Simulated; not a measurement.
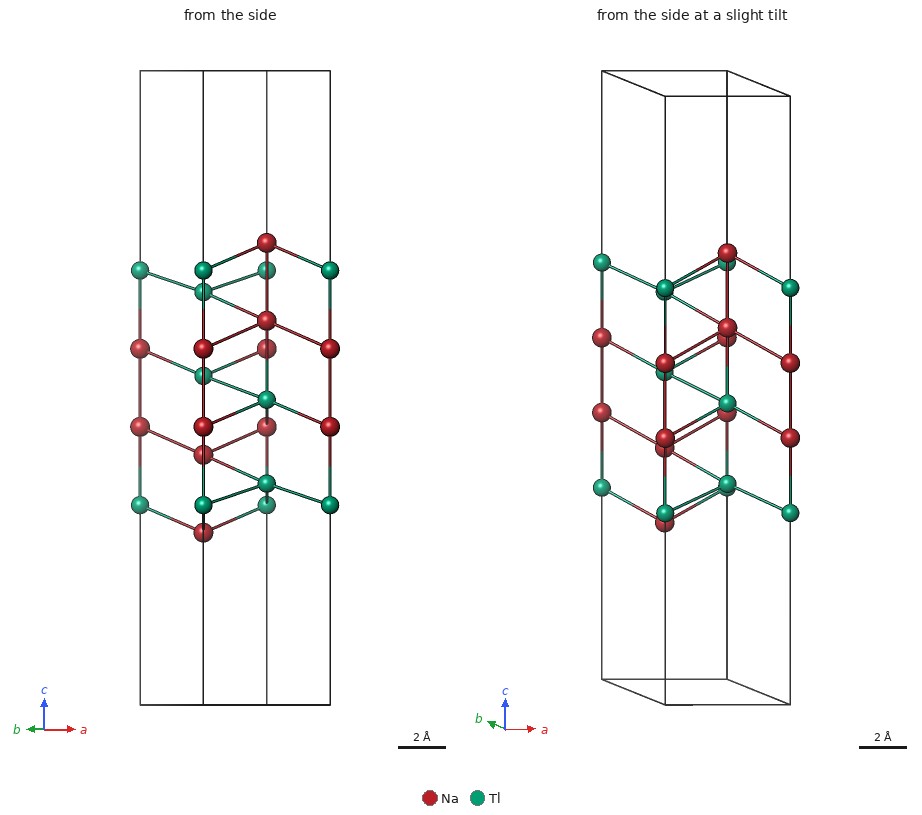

A ball-and-stick picture of a periodic slab, seen from the side and from the side at a slight tilt. The surface normal points up in side views; the box is the simulation cell.

The cell holds 6 Na, 6 Tl. The slab was cut from bulk NaTl (Fd-3m).

### How is each face terminated?

The top face ends in Na, the bottom face in Na. The two faces are alike.

### Give the thickness from the bottom atom to the top atom.

About 12 Å from the lowest to the highest atom, with about 15 Å of vacuum to the next image.

### What is the order of the atomic planes, starting from the top?

Twelve planes: Na / Tl / Tl / Na / Na / Tl / Tl / Na / Na / Tl / Tl / Na.

### On which plane does the slab lie?

(1 1 1).

The numbers come from DFT PBE, scalar-relativistic, plane waves, PAW, using an energy cutoff of 420 eV, k-point mesh 9×9×1, Gaussian smearing of 0.1 eV, no spin polarisation.

### What work functions does the calculation give?

2.55 eV on both faces.

Its origin is a structure based on an entry of the Crystallography Open Database, from which, or from its relaxed cell, a slab was cut. The atoms were relaxed in a fixed cell with DFT PBE, scalar-relativistic, plane waves, PAW.

The PBE relaxation behind this (12 atoms in its input) took 29 s (wall time) on 4 threads of AMD EPYC 9R45 (Zen 5), with a peak memory of 1.7 GiB. Command: `dft run input.yaml --threads 4 --pin off --max-ram 10240MiB --backend cpu --events-out ev --progress --plain --runs-dir out`. The host was shared, so the time is rough. The program was a development build.
